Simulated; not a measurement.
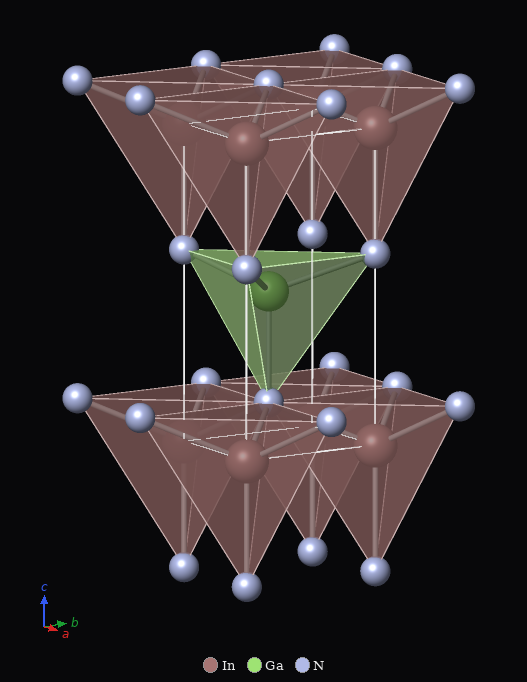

Polyhedral representation of a periodic structure, projected slightly off an axis. Thin lines show the conventional unit cell, with boundary atoms drawn in all their periodic places. Some atoms of the next cells are drawn as well.

InGaN₂, space group P3m1 (No. 156), a = 3.359 Å, b = 3.359 Å, c = 5.505 Å, α = 90.00°, β = 90.00°, γ = 120.00°. The cell started as a structure listed in the Materials Project. Earlier steps of the study may have refined or changed the cell and positions. It went into a calculation with the program.

This one geometry was computed with an electronic-structure code (DFT, plane waves, PAW) at three levels of theory: r2SCAN, HSE06 and PBE. It was relaxed beforehand with r2SCAN.

**Which level gives the highest pressure at this volume, and what does that say about its equilibrium volume?**

Highest: PBE (4.8 GPa), which points to the largest equilibrium volume. Lowest, with the smallest volume: HSE06 (-0.9 GPa). Levels within 0.5 GPa of each other can't be told apart.

**How does the band gap change with the level of theory?**

PBE: a gap of 0.35 eV, direct; r2SCAN: a gap of 0.67 eV, direct; HSE06: a gap of 1.41 eV, direct.

**Collect the results in a table.**

| level | cutoff (eV) | k-mesh of the run's cell | gap (eV) | pressure (GPa) |
| --- | --- | --- | --- | --- |
| r2SCAN | 500 | 12×12×6 | 0.67 | 0.0 |
| HSE06 | 420 | 6×6×4 | 1.41 | -0.9 |
| PBE | 420 | 12×12×6 | 0.35 | 4.8 |

Gaps are taken on the k-mesh, the band path or extra points of each run.

Wall time of the runs with 4 atoms in the input: PBE single point, 8.1 s; r2SCAN single point, 18 s; HSE06 single point, 2.4 min. They ran on 4 threads of Intel Xeon at 2.5 GHz (Skylake/Cascade Lake). Launch command: `dft run input.yaml --threads 4 --pin off --max-ram 4608MiB --backend cpu --events-out ev --progress --plain --runs-dir out`. The times give a sense of scale, and aren't a controlled comparison. The hosts were shared, and the program was a development build.
